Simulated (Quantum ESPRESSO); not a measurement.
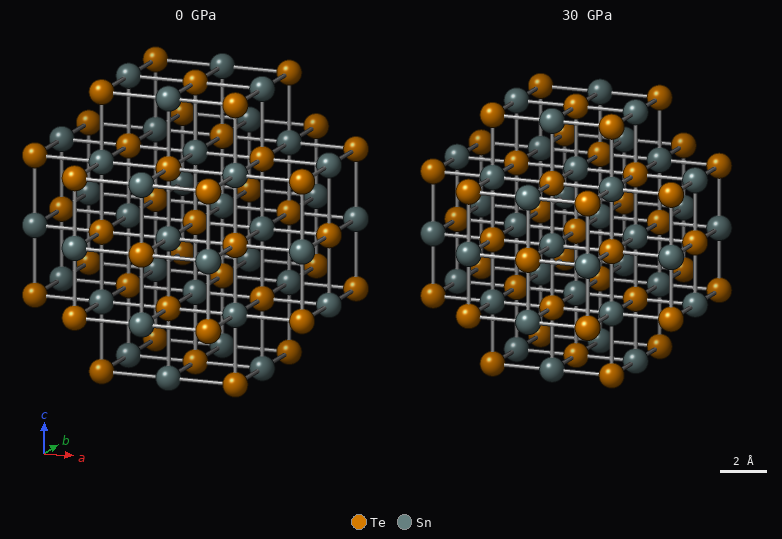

Solid SnTe (set up in Fm-3m), relaxed (cell and atoms) at several target pressures. The picture shows the first and the last member. The picture is a ball-and-stick view of the conventional cell (4 times the calculation's cell), seen slightly off an axis. Lengths and directions refer to the drawn axes.

Computed with Quantum ESPRESSO 7.5: PBE, SSSP 1.3 efficiency PBE. Set-up: plane-wave cutoff 938.8 eV; k-point mesh 7 × 7 × 7; occupations fermi-dirac; smearing width 0.05 eV; no spin polarisation.

```json
{"pressure (GPa)": "0", "volume (Å³/atom)": "32.774", "a (Å)": "6.400"}
{"pressure (GPa)": "2", "volume (Å³/atom)": "31.323", "a (Å)": "6.304"}
{"pressure (GPa)": "5", "volume (Å³/atom)": "29.661", "a (Å)": "6.191"}
{"pressure (GPa)": "10", "volume (Å³/atom)": "27.665", "a (Å)": "6.049"}
{"pressure (GPa)": "20", "volume (Å³/atom)": "?", "a (Å)": "?"}
{"pressure (GPa)": "30", "volume (Å³/atom)": "23.147", "a (Å)": "5.700"}
```

Estimate the missing row from the others, and compare with the calculation.

Murnaghan's form V = V₀(1 + B′P/B₀)^(−1/B′), with V₀ = 32.774 Å³ from the row at zero pressure, fits the other rows with B₀ = 41.5 GPa and B′ = 3.80 (largest miss 0.044 Å³). At 20 GPa it gives 32.774 × (1 + 3.80 × 20/41.5)^(−1/3.80) = 24.922 Å³ per atom. The calculation gives 25.026 Å³/atom (a = 5.850 Å). The estimate is 0.104 Å³/atom too low. From the first member to the last: Sn–Te 3.200 → 2.850 Å.

The whole series:

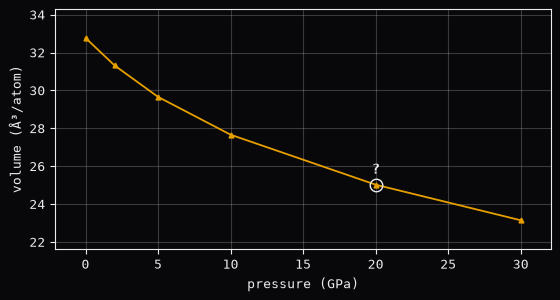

Whether another phase lies lower wasn't checked.

Time and hardware: 6 timed runs behind this (PBE cell relaxation; inputs of 2 atoms) took 1.8 to 3 min of wall time each (median 2.5 min), on one thread of Arm Neoverse V2. Launch command: `OMP_NUM_THREADS=1 pw.x -in pw.in > pw.out`. The hosts were shared, so the times are rough.
